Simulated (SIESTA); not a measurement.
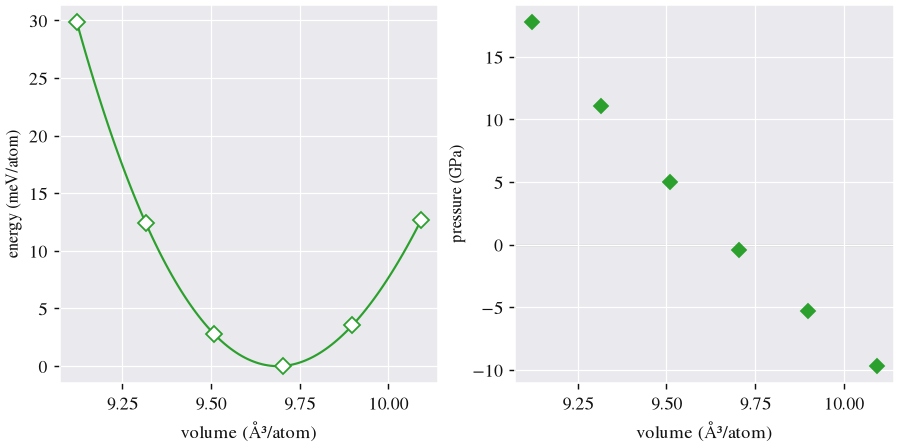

Plotted: energy and pressure against volume for TiO₂, space group P2_1/c (No. 14).

The given structure:
```cif
data_structure
_symmetry_space_group_name_H-M 'P 1'
_symmetry_Int_Tables_number 1
_cell_length_a 4.8127
_cell_length_b 4.8719
_cell_length_c 5.0410
_cell_angle_alpha 90.000
_cell_angle_beta 99.856
_cell_angle_gamma 90.000
_cell_volume 116.45
loop_
_atom_site_label
_atom_site_type_symbol
_atom_site_fract_x
_atom_site_fract_y
_atom_site_fract_z
_atom_site_occupancy
Ti1 Ti 0.27744 0.05281 0.21315 1
Ti2 Ti 0.72256 0.55281 0.28685 1
Ti3 Ti 0.72256 0.94719 0.78685 1
Ti4 Ti 0.27744 0.44719 0.71315 1
O1 O 0.06384 0.17697 0.85156 1
O2 O 0.93616 0.67697 0.64844 1
O3 O 0.93616 0.82303 0.14844 1
O4 O 0.06384 0.32303 0.35156 1
O5 O 0.44536 0.75763 0.46677 1
O6 O 0.55464 0.25763 0.03323 1
O7 O 0.55464 0.24237 0.53323 1
O8 O 0.44536 0.74237 0.96677 1
```

Computed with SIESTA 5.4.2: DFT in numerical atomic orbitals with pseudopotentials, no spin polarisation; energies at scaled volumes of the given cell, shape and fractions fixed, counted from the fit's minimum, third-order Birch-Murnaghan fit. Level: PBEsol.

- k mesh: 4×4×4
- occupations: Fermi–Dirac
- smearing width: 0.05 eV
- potentials: PseudoDojo 0.4 standard, converted to PSML, two zetas on semicore shells
- program settings: basis DZP, mesh cutoff 800 Ry

Q: What equilibrium volume and bulk modulus follow from the curve?

A: A third-order Birch–Murnaghan fit gives V0 = 9.69 Å³/atom, B0 = 259 GPa and B′ = 4.3.

Q: How does the pressure vary with volume?

A: It falls from 17.79 GPa at volume 9.12 Å³/atom to −9.70 GPa at 10.09 Å³/atom, and changes sign near 9.69 Å³/atom.

Limits of the calculation: mulliken charges of long orbitals; the atomic fractions, and in a volume scan the shape, are frozen while scaling, which makes layered, chain and framework solids too stiff.

Wall time of the runs with 12 atoms in the input: PBEsol single point (6 runs), 3.6 to 3.9 min each; PBEsol equation of state, 26 min. They ran on one thread of Arm Neoverse V2. This isn't a like-for-like benchmark. The hosts were shared with other jobs.
